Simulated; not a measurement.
## Single-point calculation of GaN (part 2 of 3)

The same run, continued: GaN (slab, 32 atoms in the cell); DFT PBE+D3(BJ), scalar-relativistic, plane waves, PAW, no spin polarisation; cutoff 420 eV, 3×3×1 k-mesh, Gaussian smearing of 0.05 eV. The structure derives from an entry of the Crystallography Open Database. It belongs to a series of runs on one base structure; here: the slab at its places in the relaxed adsorbed structure.

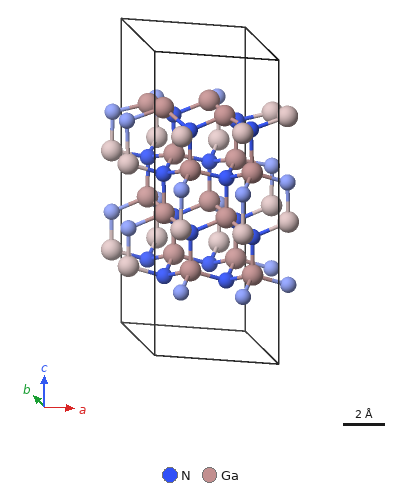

**Figure 1.** The structure as given in the input (ball-and-stick view of the cell of the calculation, with the vacuum cut short, seen slightly off an axis; neighbours outside the cell are drawn fainter). An atom can appear more than once, as a periodic image.

What the program printed, continued
```
SCF iter   1: F=—  HF=-66679.829235 eV  |F-HF|=—  |Δ(HF+E_count)|=         —  Δρ=8.55e-3  dr2=8.28e-1  ethr=1.77e-3  p=0.735 e·Å  D=1.33e-1 V/Å  ΔV_dip=-3.76 eV  dr2_dipole=2.58e-1  V_vac-E_F(+/−)=3.69/7.45 eV  ⟨swp⟩=7.0  Hψ=3601  notcnv=0  defer=99
efield: sawtooth ramp at fractional position 0.9179 (placed from the atoms, in the widest stretch of the axis that holds none; the zero of the levels goes with the place), width 0.0400; the density the first Hamiltonian is built on has a dipole p = 0.735 e·Å; the dipole correction subtracts the counter field D = 1.33e-1 V/Å, which shifts the + side's vacuum level by -3.76 eV against the − side's; the planar-averaged density in the ramp window peaks in size at 5.0e-6 e/Å³
preconditioner: auto → LDOS  [metal: Δε(μ)=0.048 eV  Ē_g=15.433 eV  σ=0.050 eV  W_gap=0.44  n_scr=174 (ndim 8)  ℏωp=19.9 eV  f_vac=0.588  D(μ)=21.93/eV (n_scr^D=124)  β→1.0]
SCF iter   2: F=—  HF=-66682.410866 eV  |F-HF|=—  |Δ(HF+E_count)|=    2.58e0  Δρ=3.86e-2  dr2=1.93e2  ethr=2.88e-4  p=1.063 e·Å  D=1.93e-1 V/Å  ΔV_dip=-5.43 eV  dr2_dipole=1.04e2  V_vac-E_F(+/−)=2.37/7.80 eV  ⟨swp⟩=3.2  Hψ=1782  notcnv=0  defer=131  recentre
SCF iter   3: F=—  HF=-66679.826189 eV  |F-HF|=—  |Δ(HF+E_count)|=    2.58e0  Δρ=6.03e-3  dr2=6.82e-1  ethr=2.88e-4  p=0.727 e·Å  D=1.32e-1 V/Å  ΔV_dip=-3.72 eV  dr2_dipole=2.83e-1  V_vac-E_F(+/−)=3.77/7.48 eV  ⟨swp⟩=3.8  Hψ=2191  notcnv=0  defer=124
SCF iter   4: F=—  HF=-66679.800246 eV  |F-HF|=—  |Δ(HF+E_count)|=   2.59e-2  Δρ=3.28e-3  dr2=5.13e-1  ethr=2.37e-4  p=0.731 e·Å  D=1.33e-1 V/Å  ΔV_dip=-3.74 eV  dr2_dipole=2.51e-1  V_vac-E_F(+/−)=3.81/7.55 eV  ⟨swp⟩=2.0  Hψ=833  notcnv=0  defer=124
SCF iter   5: F=—  HF=-66679.785390 eV  |F-HF|=—  |Δ(HF+E_count)|=   1.49e-2  Δρ=2.09e-3  dr2=3.60e-1  ethr=1.78e-4  p=0.738 e·Å  D=1.34e-1 V/Å  ΔV_dip=-3.77 eV  dr2_dipole=1.86e-1  V_vac-E_F(+/−)=3.83/7.61 eV  ⟨swp⟩=2.0  Hψ=800  notcnv=0  defer=124
SCF iter   6: F=—  HF=-66679.776413 eV  |F-HF|=—  |Δ(HF+E_count)|=   8.98e-3  Δρ=1.65e-3  dr2=2.31e-1  ethr=1.25e-4  p=0.749 e·Å  D=1.36e-1 V/Å  ΔV_dip=-3.83 eV  dr2_dipole=1.21e-1  V_vac-E_F(+/−)=3.80/7.63 eV  ⟨swp⟩=2.0  Hψ=769  notcnv=0  defer=124
SCF iter   7: F=—  HF=-66679.771201 eV  |F-HF|=—  |Δ(HF+E_count)|=   5.21e-3  Δρ=1.36e-3  dr2=1.44e-1  ethr=8.04e-5  p=0.758 e·Å  D=1.37e-1 V/Å  ΔV_dip=-3.88 eV  dr2_dipole=7.43e-2  V_vac-E_F(+/−)=3.77/7.64 eV  ⟨swp⟩=2.0  Hψ=827  notcnv=0  defer=124
SCF iter   8: F=—  HF=-66679.766385 eV  |F-HF|=—  |Δ(HF+E_count)|=   4.82e-3  Δρ=8.45e-4  dr2=1.95e-2  ethr=5.01e-5  p=0.772 e·Å  D=1.40e-1 V/Å  ΔV_dip=-3.95 eV  dr2_dipole=4.69e-3  V_vac-E_F(+/−)=3.71/7.66 eV  ⟨swp⟩=2.0  Hψ=1090  notcnv=0  defer=124
SCF iter   9: F=—  HF=-66679.765778 eV  |F-HF|=—  |Δ(HF+E_count)|=   6.07e-4  Δρ=5.94e-4  dr2=9.33e-3  ethr=6.77e-6  p=0.778 e·Å  D=1.41e-1 V/Å  ΔV_dip=-3.98 eV  dr2_dipole=9.84e-5  V_vac-E_F(+/−)=3.69/7.67 eV  ⟨swp⟩=1.4  Hψ=901  notcnv=0  defer=124
SCF iter  10: F=—  HF=-66679.766263 eV  |F-HF|=—  |Δ(HF+E_count)|=   4.86e-4  Δρ=8.68e-4  dr2=5.01e-2  ethr=3.24e-6  p=0.774 e·Å  D=1.40e-1 V/Å  ΔV_dip=-3.96 eV  dr2_dipole=2.41e-2  V_vac-E_F(+/−)=3.71/7.67 eV  ⟨swp⟩=2.0  Hψ=878  notcnv=0  defer=124  recentre
SCF iter  11: F=—  HF=-66679.765650 eV  |F-HF|=—  |Δ(HF+E_count)|=   6.13e-4  Δρ=3.85e-4  dr2=3.73e-2  ethr=3.24e-6  p=0.785 e·Å  D=1.42e-1 V/Å  ΔV_dip=-4.01 eV  dr2_dipole=1.81e-2  V_vac-E_F(+/−)=3.67/7.69 eV  ⟨swp⟩=1.6  Hψ=869  notcnv=0  defer=126
SCF iter  12: F=—  HF=-66679.765379 eV  |F-HF|=—  |Δ(HF+E_count)|=   2.71e-4  Δρ=4.85e-4  dr2=1.50e-2  ethr=3.24e-6  p=0.779 e·Å  D=1.41e-1 V/Å  ΔV_dip=-3.98 eV  dr2_dipole=6.80e-3  V_vac-E_F(+/−)=3.71/7.69 eV  ⟨swp⟩=1.4  Hψ=898  notcnv=0  defer=128
SCF iter  13: F=—  HF=-66679.765469 eV  |F-HF|=—  |Δ(HF+E_count)|=   9.08e-5  Δρ=5.61e-4  dr2=2.14e-2  ethr=3.24e-6  p=0.777 e·Å  D=1.41e-1 V/Å  ΔV_dip=-3.97 eV  dr2_dipole=1.08e-2  V_vac-E_F(+/−)=3.71/7.69 eV  ⟨swp⟩=1.6  Hψ=768  notcnv=0  defer=128
SCF iter  14: F=—  HF=-66679.765191 eV  |F-HF|=—  |Δ(HF+E_count)|=   2.79e-4  Δρ=2.43e-4  dr2=5.84e-3  ethr=3.24e-6  p=0.779 e·Å  D=1.41e-1 V/Å  ΔV_dip=-3.98 eV  dr2_dipole=2.82e-3  V_vac-E_F(+/−)=3.71/7.69 eV  ⟨swp⟩=1.6  Hψ=760  notcnv=0  defer=128
SCF iter  15: F=—  HF=-66679.765145 eV  |F-HF|=—  |Δ(HF+E_count)|=   4.59e-5  Δρ=9.88e-5  dr2=1.30e-3  ethr=2.03e-6  p=0.781 e·Å  D=1.42e-1 V/Å  ΔV_dip=-3.99 eV  dr2_dipole=6.69e-4  V_vac-E_F(+/−)=3.70/7.69 eV  ⟨swp⟩=1.2  Hψ=753  notcnv=0  defer=128
SCF iter  16: F=—  HF=-66679.765150 eV  |F-HF|=—  |Δ(HF+E_count)|=   4.86e-6  Δρ=4.84e-5  dr2=9.29e-5  ethr=4.52e-7  p=0.780 e·Å  D=1.41e-1 V/Å  ΔV_dip=-3.99 eV  dr2_dipole=3.18e-5  V_vac-E_F(+/−)=3.70/7.69 eV  ⟨swp⟩=1.4  Hψ=751  notcnv=0  defer=128
SCF iter  17: F=—  HF=-66679.765274 eV  |F-HF|=—  |Δ(HF+E_count)|=   1.24e-4  Δρ=2.42e-5  dr2=1.03e-5  ethr=3.23e-8  p=0.780 e·Å  D=1.41e-1 V/Å  ΔV_dip=-3.99 eV  dr2_dipole=1.43e-6  V_vac-E_F(+/−)=3.70/7.68 eV  ⟨swp⟩=2.0  Hψ=921  notcnv=0  defer=128
SCF iter  18: F=—  HF=-66679.765276 eV  |F-HF|=—  |Δ(HF+E_count)|=   2.37e-6  Δρ=1.45e-5  dr2=3.70e-6  ethr=3.59e-9  p=0.780 e·Å  D=1.41e-1 V/Å  ΔV_dip=-3.99 eV  dr2_dipole=1.48e-7  V_vac-E_F(+/−)=3.70/7.68 eV  ⟨swp⟩=2.0  Hψ=898  notcnv=0  defer=128
SCF iter  19: F=—  HF=-66679.765278 eV  |F-HF|=—  |Δ(HF+E_count)|=   1.62e-6  Δρ=1.18e-5  dr2=1.99e-6  ethr=1.28e-9  p=0.780 e·Å  D=1.41e-1 V/Å  ΔV_dip=-3.99 eV  dr2_dipole=1.16e-9  V_vac-E_F(+/−)=3.70/7.68 eV  ⟨swp⟩=2.0  Hψ=912  notcnv=0  defer=128
SCF iter  20: F=—  HF=-66679.765279 eV  |F-HF|=—  |Δ(HF+E_count)|=   1.10e-6  Δρ=6.58e-6  dr2=6.70e-7  ethr=6.92e-10  p=0.780 e·Å  D=1.41e-1 V/Å  ΔV_dip=-3.99 eV  dr2_dipole=7.47e-9  V_vac-E_F(+/−)=3.70/7.68 eV  ⟨swp⟩=2.0  Hψ=823  notcnv=0  defer=128
SCF iter  21: F=—  HF=-66679.765280 eV  |F-HF|=—  |Δ(HF+E_count)|=   7.32e-7  Δρ=3.87e-6  dr2=3.30e-7  ethr=2.33e-10  p=0.780 e·Å  D=1.41e-1 V/Å  ΔV_dip=-3.99 eV  dr2_dipole=3.75e-8  V_vac-E_F(+/−)=3.70/7.68 eV  ⟨swp⟩=2.0  Hψ=1077  notcnv=0  defer=128
SCF iter  22: F=-66679.765280 eV  HF=-66679.765280 eV  |F-HF|=8.43e-8  |Δ(HF+E_count)|=   2.93e-7  Δρ=3.61e-6  dr2=8.90e-8  ethr=3.47e-11  p=0.780 e·Å  D=1.41e-1 V/Å  ΔV_dip=-3.99 eV  dr2_dipole=3.42e-9  V_vac-E_F(+/−)=3.70/7.68 eV  ⟨swp⟩=17.6  Hψ=5502  notcnv=0
SCF 1 converged in 22 iterations: F = -66679.765280 eV  dr2 = 8.90e-8
  greatest PAW one-centre occupation: 0.996 electrons in one spin orbital (limit 2), on the Ga atom at site 12 (counted from 0), in its partial waves of l = 2
SCF converged after 22 iterations
Free energy (F): -66679.765280 eV
Harris-Foulkes:  -66679.765280 eV  (|F-HF|=8.43e-8)
Internal energy: -66679.710045 eV  (E = F + TS)
E sigma→0 (E₀):  -66679.737663 eV
Entropy (-TS):   -0.055235 eV (-1.726 meV/atom)
Fermi energy:    0.401781 eV
Dipole field:    D = 0.141281 V/Å  (p = 0.779818 e·Å, saw-weighted, corrected)
Work function:   Φ+ = 3.6978 eV   Φ− = 7.6843 eV
Levels:          The Fermi level and band energies are counted from a zero that moves with the ramp; work functions are not
--- Per-component energies (eV) ---
  E_band       = -3079.485766
  E_kinetic    = 3924.910653
  E_local      = -436388.200741  (includes V_loc(G=0)·N_el)
  E_nonlocal   = 7584.867125
  E_hartree    = 215454.349838
  E_xc         = -2049.798146
  E_vxc        = -2130.278701  (∫ρ·V_xc dr)
  E_paw        = -33912.725706  (= ΣΔE_a)
  E_vpaw       = -6978.667255  (= ΣTr[D̂ρ^β])
  E_aug_tail   = 0.000370  (compensation charges beyond the density's cutoff)
  E_efield     = 0.055087  (sawtooth field / dipole correction)
  E_vefield    = -0.844573  (∫n·V_field dr)
  E_ewald      = 178713.206293
  E_disp       = -6.374818  (pairwise vdW)
  E_smearing   = -0.055235  (= −TS)
  E_closure    = -0.000000  (closes the sum)
  Σ components = -66679.765280   (vs F -66679.765280, Δ=0.00e0)
--- Forces (eV/Å), atoms counted from 1 ---
  atom   1  N      0.01300405     0.00749450     1.31890008
  atom   2  N     -0.00104728    -0.00056948     1.32391660
  atom   3  N     -0.00751861     0.01663506     1.32327832
  atom   4  N      0.01069610    -0.01483963     1.32331163
  atom   5  Ga    -0.00494023     0.00682828    -2.24566285
  atom   6  Ga     0.00340991    -0.00775948    -2.24554915
  atom   7  Ga    -0.00169681    -0.00101002    -2.15530374
  atom   8  Ga    -0.00435778    -0.00258976    -2.29073447
  atom   9  N     -0.01257038     0.03520069     1.82285791
  atom  10  N      0.02405877    -0.02885441     1.82262849
  atom  11  N     -0.00576060    -0.00337706     1.64452195
  atom  12  N     -0.02139367    -0.01282490     1.91744551
  atom  13  Ga    -0.19789137    -0.11484313    -0.80428027
  atom  14  Ga     0.11344885     0.06475402    -0.85450399
  atom  15  Ga     0.16130266    -0.18902320    -0.85156283
  atom  16  Ga    -0.08241029     0.23277486    -0.85118878
  atom  17  N      0.00601611     0.00317762    -0.14605974
  atom  18  N     -0.05354722    -0.03429514    -0.15607553
  atom  19  N     -0.01873652     0.02611658    -0.07255822
  atom  20  N      0.01319000    -0.02885881    -0.07218753
  atom  21  Ga    -0.03848325    -0.04463972    -0.03160690
  atom  22  Ga    -0.05858210    -0.00930305    -0.03848647
  atom  23  Ga     0.03317524     0.01883882     0.05493609
  atom  24  Ga    -0.00636525    -0.00311757    -0.20481184
  atom  25  N     -0.13425026    -0.14241155    -0.17279946
  atom  26  N     -0.18935632    -0.04729254    -0.16595556
  atom  27  N     -0.01230200    -0.00161955    -0.50253693
  atom  28  N     -0.22794680    -0.13027435     0.35397823
  atom  29  Ga     0.56895404     0.33205316     0.18522865
  atom  30  Ga     0.14199873     0.08384363     0.03273675
  atom  31  Ga     0.26071898    -0.46083396     0.36616121
  atom  32  Ga    -0.27082248     0.45061524     0.37209353
  max |Σ_I F_I| component: 1.31e-4 eV/Å
--- Band table (eV; the first three rows and the last of 5) ---
  k-point 0: bands = ["-17.5693", "-17.0985", "-16.9131", "-16.9042", "-16.5434", "-16.4463", "-16.4402", "-16.3992", "-15.7596", "-15.7417", "-15.7237", "-15.6852", "-15.6413", "-15.5536", "-15.4296", "-15.4017", "-15.3963", "-15.3748", "-15.3541", "-15.3367", "-15.3048", "-15.2989", "-15.2967", "-15.2724", "-15.1521", "-15.1483", "-15.0440", "-15.0424", "-15.0053", "-14.9890", "-14.9760", "-14.9629", "-14.9243", "-14.9074", "-14.9064", "-14.8918", "-14.8693", "-14.8620", "-14.8507", "-14.8389",
      "-14.7623", "-14.7533", "-14.7129", "-14.7104", "-14.6584", "-14.4145", "-14.0896", "-14.0850", "-14.0736", "-14.0262", "-14.0254", "-13.9970", "-13.9506", "-13.9420", "-13.9212", "-13.9185", "-13.9100", "-13.9005", "-13.8069", "-13.8051", "-13.7387", "-13.7315", "-13.7306", "-13.7276", "-13.7257", "-13.7241", "-13.7183", "-13.6544", "-13.6136", "-13.4858", "-13.0835", "-13.0821", "-13.0729", "-12.9620", "-12.9583", "-12.9432", "-12.7138", "-12.7138", "-12.6031", "-12.5974",
      "-12.5948", "-12.5806", "-12.5726", "-12.5704", "-12.4684", "-12.4678", "-12.4268", "-12.4196", "-12.4181", "-11.9128", "-11.9003", "-11.8780", "-11.8258", "-10.7105", "-10.7099", "-10.7095", "-8.6642", "-8.2162", "-8.1338", "-7.8651", "-7.6842", "-7.6240", "-7.3632", "-6.6476", "-6.6380", "-6.6307", "-5.4409", "-5.2160", "-5.1824", "-5.1456", "-4.7624", "-4.6352", "-4.4373", "-4.2801", "-4.2507", "-4.0824", "-3.4860", "-3.4791", "-3.3944", "-3.3541",
      "-3.3086", "-3.2573", "-3.2387", "-2.5635", "-2.5513", "-2.3073", "-2.2882", "-2.2674", "-2.2539", "-2.2384", "-2.2343", "-1.9621", "-1.9476", "-0.9773", "-0.8747", "-0.8746", "-0.5497", "-0.5464", "-0.5447", "0.0892", "0.2620", "0.2672", "0.2690", "0.5716", "0.7672", "0.7672", "0.9397", "1.4115", "1.9813", "2.2767", "2.6765", "2.9188", "3.2611", "3.2895", "3.5354", "3.5663", "3.6281", "4.0080", "4.2721", "4.2745",
      "4.3607", "4.8524", "5.0786", "5.1223", "5.1546", "5.2124", "5.6412", "5.9388", "6.0794", "6.2833", "6.3495", "6.3593", "6.9204", "7.1166", "7.1452", "7.1832"]
  k-point 1: bands = ["-17.4394", "-17.0869", "-16.9649", "-16.7589", "-16.5376", "-16.4974", "-16.4357", "-16.4020", "-15.7478", "-15.7291", "-15.7050", "-15.6146", "-15.6107", "-15.5378", "-15.4696", "-15.4179", "-15.3972", "-15.3759", "-15.3555", "-15.3397", "-15.3240", "-15.3016", "-15.2954", "-15.2306", "-15.1595", "-15.1431", "-15.0263", "-15.0184", "-15.0096", "-14.9700", "-14.9658", "-14.9492", "-14.9378", "-14.9189", "-14.9124", "-14.8989", "-14.8780", "-14.8611", "-14.8518", "-14.8393",
      "-14.7922", "-14.7561", "-14.7452", "-14.7308", "-14.6947", "-14.4182", "-14.2785", "-14.0912", "-14.0847", "-14.0376", "-13.9862", "-13.9652", "-13.9490", "-13.9439", "-13.9229", "-13.9175", "-13.8966", "-13.8877", "-13.8824", "-13.8307", "-13.8069", "-13.7795", "-13.7743", "-13.7627", "-13.7496", "-13.7412", "-13.7114", "-13.7051", "-13.6387", "-13.5142", "-13.3578", "-13.1065", "-13.0954", "-13.0375", "-12.8982", "-12.8921", "-12.6695", "-12.6532", "-12.6061", "-12.6041",
      "-12.5939", "-12.5751", "-12.5612", "-12.5602", "-12.4984", "-12.4702", "-12.4628", "-12.4548", "-12.4462", "-12.2866", "-11.9316", "-11.9078", "-11.6315", "-11.0796", "-10.6652", "-10.6631", "-8.1500", "-7.7183", "-7.4242", "-7.2852", "-7.1875", "-7.0446", "-6.6616", "-6.2951", "-6.2812", "-5.9362", "-5.4740", "-5.3279", "-5.2412", "-4.9578", "-4.8785", "-4.8473", "-4.5299", "-4.5036", "-4.3048", "-4.2541", "-4.1396", "-4.0512", "-3.8217", "-3.6821",
      "-3.4203", "-3.3981", "-3.2558", "-3.1116", "-3.0376", "-2.9817", "-2.9641", "-2.9008", "-2.3870", "-2.3481", "-2.1378", "-2.1040", "-2.0298", "-1.9471", "-1.4064", "-1.4040", "-1.2605", "-0.7391", "-0.2489", "-0.1831", "0.1647", "0.2628", "0.3716", "0.3763", "0.4038", "0.5227", "0.9890", "1.6907", "2.7136", "2.9264", "3.4908", "3.7758", "3.9179", "4.0861", "4.3431", "4.3984", "4.6262", "4.6604", "4.7140", "4.9406",
      "5.1600", "5.4062", "5.4813", "5.6487", "5.7198", "5.8020", "5.8581", "5.9916", "6.2622", "6.3235", "6.3421", "6.5514", "6.6893", "6.7389", "6.9523", "7.0499"]
```

Run time: the PBE+D3(BJ) single point behind this (32 atoms in its input) took 52 s of wall time on 4 threads of Intel Xeon Platinum 8175M (Skylake/Cascade Lake), with a peak memory of 3.2 GiB. Launch command: `dft run input.yaml --threads 4 --pin off --max-ram 10240MiB --backend cpu --events-out ev --progress --plain --runs-dir out`. The host was shared, and the program was a development build.
